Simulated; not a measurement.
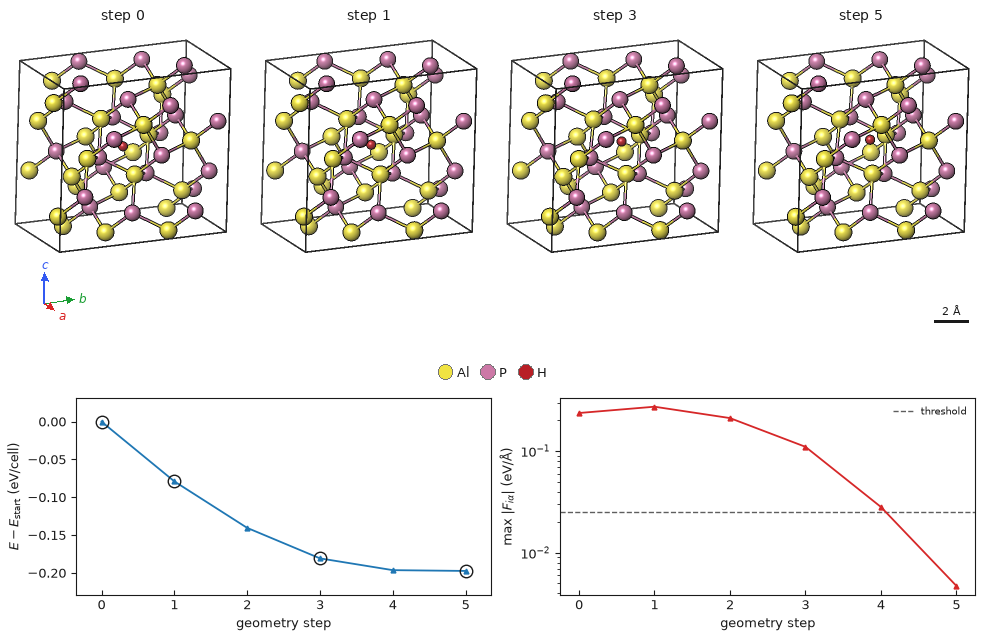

Frames of a relaxation of a defect cell of composition Al24P24H, marked on the history of the run. The picture is a ball-and-stick view of the cell of the calculation (origin shifted), seen slightly off an axis.

Case: H interstitial, charge +0, atoms relaxed at the host's cell.

Theory: DFT PBE, scalar-relativistic, plane waves, PAW. (plane-wave cutoff 420 eV; k-point mesh 2 × 2 × 2; occupations gaussian; smearing width 0.01 eV; mesh shifted by (0.5, 0.5, 0.5); collinear spin; atoms relaxed in a fixed cell; force threshold 0.025 eV/Å; at most 45 steps)

Q: What happens along the run?

A: Over 5 geometry steps the energy falls by 0.197 eV per cell of the calculation. The largest force component goes from 0.24 to 0.0047 eV/Å. The H atom moves most: 0.81 Å along [1 1 1]. Largest moves by element: H 0.81 Å, Al 0.07 Å, P 0.06 Å. The lattice vectors keep their values. Among the contacts that change: Al–P 2.382 → 2.412 Å, Al–P 2.382 → 2.378 Å. Bond angles that change, for instance: Al–P–Al 109.4° → 104.6°, P–Al–P 109.4° → 112.0°, P–Al–P 109.4° → 107.0°. Cost: 120 s on 4 threads of Intel(R) Xeon(R) 6975P-C (Granite Rapids), with other jobs on the host, peak memory 2.9 GiB. From step 0 to 1: the H atom moves most (0.19 Å), energy −79.0 meV per cell of the calculation. From step 1 to 3: the H atom moves most (0.40 Å), energy −0.102 eV per cell of the calculation. From step 3 to 5: the H atom moves most (0.22 Å), energy −16.6 meV per cell of the calculation.

```tsv
step	E − E(0), meV/atom	largest force component, eV/Å
0	0.00	0.2368
1	-1.61	0.2731
2	-2.87	0.2112
3	-3.69	0.1102
4	-4.01	0.0282
5	-4.03	0.0047
```
